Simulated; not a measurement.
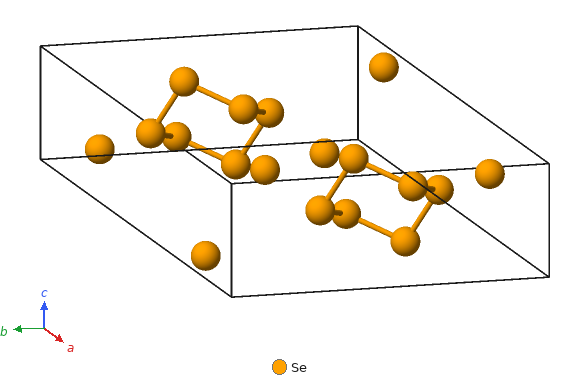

A ball-and-stick picture of a crystal structure, seen from a general direction. The conventional unit cell is outlined; an atom on or near a face, edge or corner is repeated at each equivalent position.

Se, space group R-3 (No. 148), a = 11.37 Å, b = 11.37 Å, c = 4.78 Å, α = 90.00°, β = 90.00°, γ = 120.00°.

Electronic-structure method: unnamed code, DFT r2SCAN, scalar-relativistic, plane waves, PAW. Parameters: a kinetic-energy cutoff of 500 eV, k-points about 0.24 Å⁻¹ apart, Gaussian smearing of 0.02 eV, no spin polarisation.

Question: Is it conducting or gapped at this level?

Answer: A semiconductor at this level, with a gap of 1.72 eV on the k-mesh (the true edges may lie between mesh points, so the gap can be somewhat smaller).

The structure was taken from a structure as deposited in the Crystallography Open Database. What is shown is the relaxed result from DFT r2SCAN, scalar-relativistic, plane waves, PAW.

The r2SCAN cell relaxation behind this (6 atoms in its input) needed 20 s of wall time on 4 threads (processor not recorded). The program was a development build.
